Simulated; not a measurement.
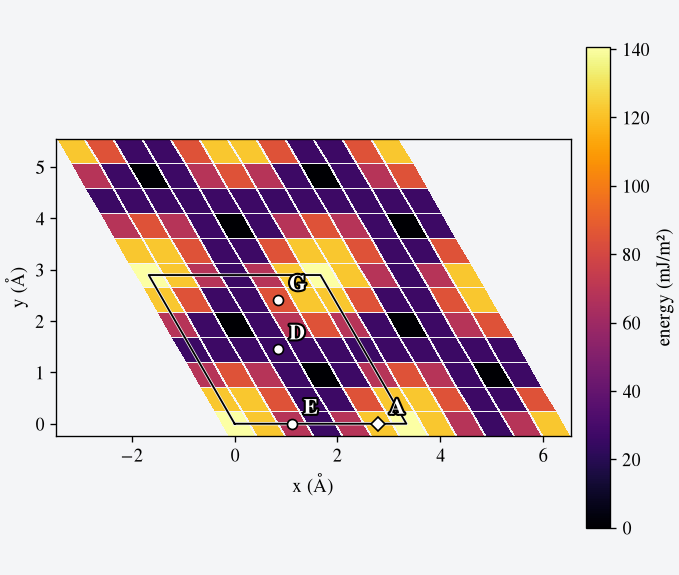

A bilayer of two TaS₂ sheets (1T type), the upper one turned by 180 degrees about the normal (6 atoms in the cell). 
- The upper layer of a bilayer is slid over the lower one; relaxed at each slide: the heights of all atoms; the origin of the map has S4 above S3.
- Places are given modulo a cell vector. The map is drawn in real space over the plane of the slide.
- The grid has 6 × 6 points; 7 points were computed and 29 follow by symmetry.
- Energies: mJ/m², counted from the lowest grid point.
- Theory: DFT PBE+D3(BJ), scalar-relativistic, plane waves, PAW. Settings: cutoff 420 eV, k-mesh 12×12×1, gaussian smearing 0.1 eV, no spin polarisation.

The picture shows one coloured cell a grid point, the outline of one cell of the 2 × 2 shown, lettered points.

> What kind of point is each of D, E, G: minimum, saddle, maximum or slope?

D: saddle point; E: on a slope; G: on a slope. (In these two coordinates alone; a stationary point may lie a little off the grid point.)

> Rank the lettered points by energy, lowest first.

D (26 mJ/m²), E (68 mJ/m²), G (85 mJ/m²), A (122 mJ/m²).

Cost: a run of the calculation behind this (6 atoms in its input) took 14 min on one thread of Intel Xeon Platinum 8259CL (Skylake/Cascade Lake). Command: `dft run input.yaml --threads 1 --pin off --max-ram 3072MiB --backend cpu --events-out ev --progress --plain --runs-dir out`. The host was shared with other jobs. The program was a development build.
